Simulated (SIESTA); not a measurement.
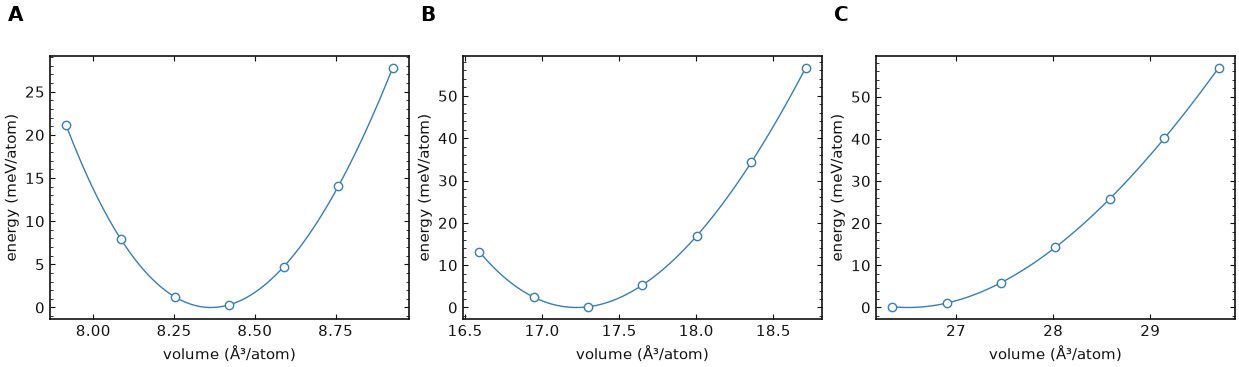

Each panel shows the energy against volume for one of these solids: AlN, Fm-3m (No. 225); Au, Cmcm (No. 63); Cd₂SeS, P3m1 (No. 156).

Computed with SIESTA 5.4.2: DFT in numerical atomic orbitals with pseudopotentials, no spin polarisation; energies at scaled volumes of the given cell, shape and fractions fixed, counted from the fit's minimum, third-order Birch-Murnaghan fit. Level: PBEsol.

Which panel belongs to which solid?

A is AlN (energy from 0.32 meV/atom to 27.77 meV/atom, V0 8.364 Å³/atom, B0 260 GPa); B is Au (energy from 0.14 meV/atom to 56.64 meV/atom, V0 17.22 Å³/atom, B0 169 GPa); C is Cd₂SeS (energy from 0.19 meV/atom to 56.84 meV/atom, V0 26.51 Å³/atom, B0 59 GPa).

For AlN, limits of the calculation: mulliken charges of long orbitals.

For Au, limits of the calculation: mulliken charges of long orbitals; short basis over semicore shells; spin-orbit coupling left out, heavy elements; the atomic fractions, and in a volume scan the shape, are frozen while scaling, which makes layered, chain and framework solids too stiff.

For Cd₂SeS, limits of the calculation: mulliken charges of long orbitals; the atomic fractions, and in a volume scan the shape, are frozen while scaling, which makes layered, chain and framework solids too stiff.

Run times: 3 timed runs behind this (PBEsol equation of state; inputs of 2 to 4 atoms) needed 5.4 to 12 min of wall time each, on one thread of various Arm Neoverse and Intel Xeon processors. The hosts were shared, so the times are rough.
